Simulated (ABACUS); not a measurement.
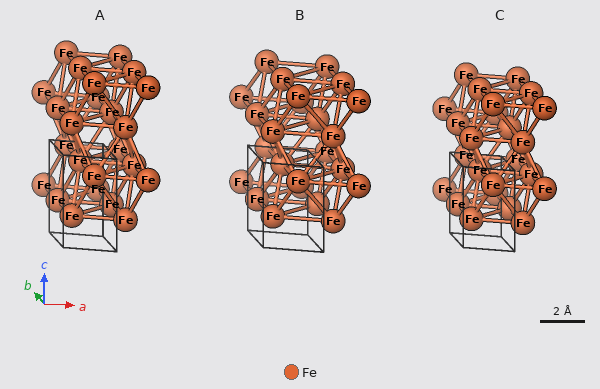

3 geometries from one relaxation of crystalline Fe (set up in P6_3/mmc), in shuffled order. Style: ball-and-stick. Shown: the cell of the calculation, repeated 2 × 3 × 2 with one cell outlined, slightly off an axis.

The run lets cell and atoms move.

Theory: ABACUS, Kohn-Sham DFT of a periodic cell, r2SCAN, SG15 ONCV 1.2 PBE. Settings: plane-wave cutoff 1415 eV; k-point mesh 8 × 8 × 4; occupations fermi-dirac; smearing width 0.05 eV; basis pw; collinear spin.

> Order the frames from highest to lowest energy.

C, B, A. They are steps 0, 4, 9, at +520 meV per atom, +184 meV per atom relative to the last. The atoms keep their places relative to the cell (all moves are under 0.005 Å). The volume changes by +24.7 %, with a = b 2.434 → 2.539 Å (+4.3 %), c 3.842 → 4.403 Å (+14.6 %). Near-neighbour distances that change, for instance: Fe–Fe 2.380 → 2.645 Å, Fe–Fe 2.434 → 2.539 Å. The space group stays P6_3/mmc (No. 194). After 9 geometry steps the energy has fallen by 520 meV per atom. All forces vanish by symmetry, so only the cell relaxes. The pressure goes from 57.17 to −0.15 GPa. The run took 16 min on 4 threads of Intel(R) Xeon(R) Platinum 8259CL CPU @ 2.50GHz (Skylake/Cascade Lake), with other jobs on the host, peak memory 0.52 GiB.

Limits of the set-up: the k-point mesh may be coarse for a cell with partly filled bands.
